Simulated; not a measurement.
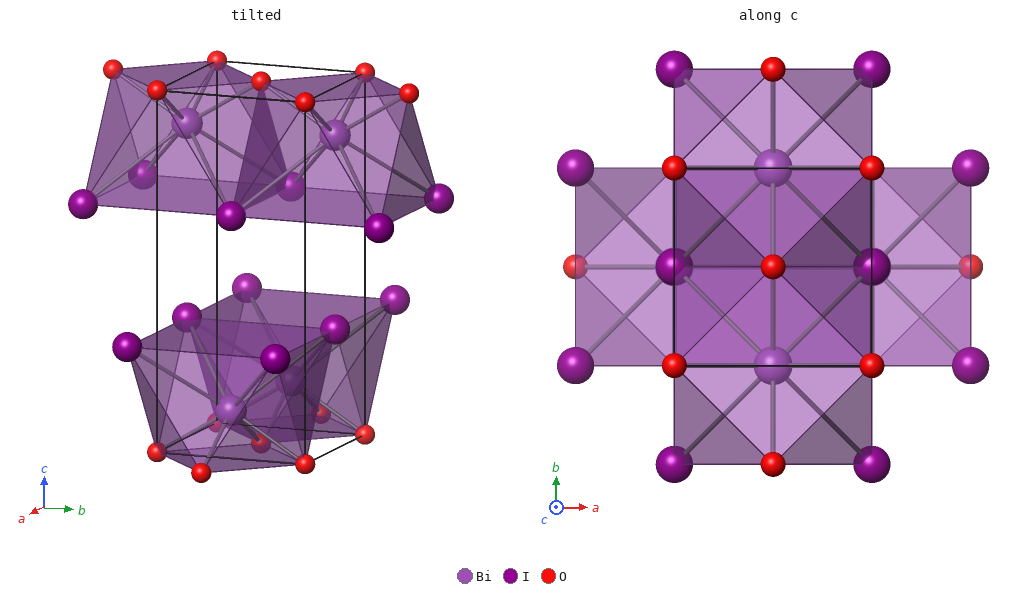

Shown here is a polyhedral view of the crystal, taken slightly off an axis and along the c axis. Lines trace the edges of the conventional unit cell. Some atoms of the next cells are drawn as well.

BiIO, PbFCl type, space group P4/nmm (No. 129), a = 3.991 Å, b = 3.991 Å, c = 9.233 Å, α = 90.00°, β = 90.00°, γ = 90.00°. The initial geometry was a structure as deposited in the Crystallography Open Database. Earlier steps of the study may have refined or changed the cell and positions. A calculation with the program used it as input.

This one geometry was computed with an electronic-structure code (DFT, plane waves, PAW) at six levels of theory: LDA, PBE0, HSE06, dielectric-dependent PBE0 (fraction 1/eps_inf of PBE), PBE with spin-orbit coupling and PBE.

**Which level gives the highest pressure at this volume, and what does that say about its equilibrium volume?**

Highest: PBE with spin-orbit coupling (3.4 GPa) and PBE (2.9 GPa), which points to the largest equilibrium volume. Lowest, with the smallest volume: LDA (-2.5 GPa). Levels within 0.5 GPa of each other can't be told apart.

**How does the band gap change with the level of theory?**

PBE with spin-orbit coupling: a gap of 1.18 eV, indirect; LDA: a gap of 1.41 eV, indirect; PBE: a gap of 1.57 eV, indirect; dielectric-dependent PBE0 (fraction 1/eps_inf of PBE): a gap of 2.29 eV, indirect; HSE06: a gap of 2.33 eV, indirect; PBE0: a gap of 3.00 eV, indirect.

**Collect the results in a table.**

| level | cutoff (eV) | k-mesh of the run's cell | gap (eV) | pressure (GPa) |
| --- | --- | --- | --- | --- |
| LDA | 420 | 6×6×4 | 1.41 | -2.5 |
| PBE0 | 420 | 4×4×2 | 3.00 | 0.2 |
| HSE06 | 420 | 4×4×2 | 2.33 | 0.2 |
| dielectric-dependent PBE0 (fraction 1/eps_inf of PBE) | 420 | 4×4×2 | 2.29 | 1.5 |
| PBE with spin-orbit coupling | 420 | 6×6×4 | 1.18 | 3.4 |
| PBE | 420 | 6×6×4 | 1.57 | 2.9 |

Gaps are taken on the k-mesh, the band path or extra points of each run.

Cost: 6 timed runs behind this (inputs of 6 atoms) needed 6.7 s to 3.3 min of wall time each (median 53 s), on 2 threads of AMD EPYC 7R13 (Zen 3), plus one NVIDIA H100 GPU for 4 of the runs. Among them: LDA single point, 6.7 s on 2 threads; PBE band structure, 12 s on 2 threads; PBE0 single point, 84 s on one NVIDIA H100 GPU, with 2 threads; HSE06 single point, 1.7 min on one NVIDIA H100 GPU, with 2 threads. Each time covers all that its run computed. The hosts were shared, and the program was a development build.
